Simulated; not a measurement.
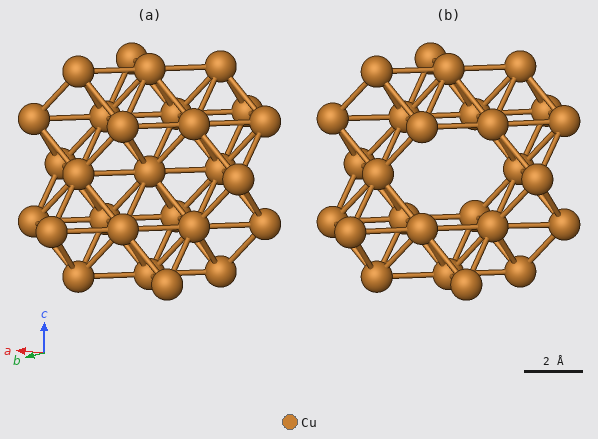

Left: perfect Cu. Right: the same region with one point defect, after relaxing the atoms in a supercell of 16 sites. A ball-and-stick model of the atoms within 5.1 Å of one point, in a slice 4.2 Å thick across the line of sight, seen from a free direction.

The calculation used DFT PBE, scalar-relativistic, plane waves, PAW. Set-up: plane-wave cutoff 420 eV; k-point mesh 5 × 5 × 5; occupations gaussian; smearing width 0.1 eV; no spin polarisation. The cell is small and the k-mesh coarse, so the numbers are rough. The axes drawn are those of the host's conventional cell.

**What kind of defect was made?**

A copper atom is taken out (a vacancy).

The charge state of the cell is 0.

**How does the lattice respond?**

Around the empty Cu site the host had 12 Cu at 2.57 Å; after relaxation the nearest atoms are 12 Cu at 2.55 Å. Of the host's atoms, a copper atom moves furthest from its site, by 0.02 Å. Relaxing the atoms from the host's sites lowers the energy by 0.02 eV. At a tolerance of 0.02 Å the relaxed supercell has space group Im-3m.

Wall-clock times, where recorded: PBE single point (16 atoms), 9.4 s; PBE relaxation (15 atoms), 26 s. They ran on 4 threads of Intel Xeon at 2.7 GHz. Each time covers all that its run computed. The machines were shared with other jobs. The program was a development build.
